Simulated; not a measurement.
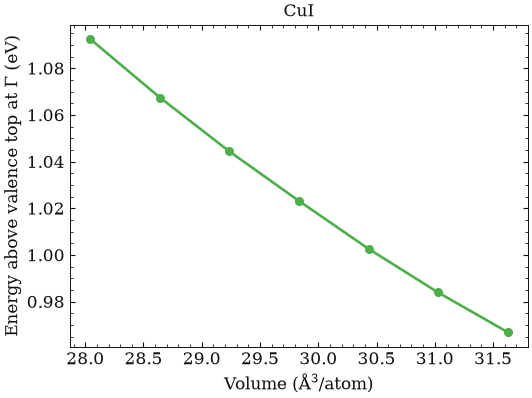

Lowest conduction level at Γ, counted from the valence-band top at Γ.

System: CuI, space group Cmcm, 4 atoms in the primitive cell. The cell is scaled at fixed shape and fractional positions. At 29.83 Å³/atom, a = 5.26 Å, b = 5.26 Å, c = 4.31 Å, α = 90.00°, β = 90.00°, γ = 89.66°. Method: PBE, built-in PAW, no spin polarisation, no spin-orbit coupling, 5×5×6 k mesh, 420 eV cutoff, Fermi-Dirac smearing of 0.05 eV.

**How does this level move from 28.04 Å³/atom to 31.62 Å³/atom?**

Γ falls by 0.12 eV.

**What is the deformation potential dE/d ln V?**

A straight line against ln V has a slope of −1.0 eV at Γ.

The values:
| volume | Γ (eV) | pressure (GPa) |
| --- | --- | --- |
| 28.04 Å³/atom | 1.09 | 4.4 |
| 28.64 Å³/atom | 1.07 | 3.2 |
| 29.24 Å³/atom | 1.04 | 2.2 |
| 29.83 Å³/atom | 1.02 | 1.3 |
| 30.43 Å³/atom | 1.00 | 0.6 |
| 31.03 Å³/atom | 0.98 | −0.2 |
| 31.62 Å³/atom | 0.97 | −0.8 |

Spin-orbit coupling is left out, which matters for I. LDA, GGA and most meta-GGA functionals understate gaps. The usual form of CuI is zincblende. Z is left out: the lowest level there has a kink along the series, as when two levels cross. A mesh with an odd division misses points of the zone boundary, where a smaller gap can lie.

Cost: 7 timed runs behind this (PBE single point; inputs of 4 atoms) needed 5.6 to 7.5 s of wall time each (median 5.7 s), on 2 threads of Arm Neoverse V1. Launch command: `dft run input.yaml --threads 2 --pin off --max-ram 5120MiB --backend cpu --events-out ev --progress --plain --runs-dir out`. The hosts were shared with other jobs. The program was a development build.
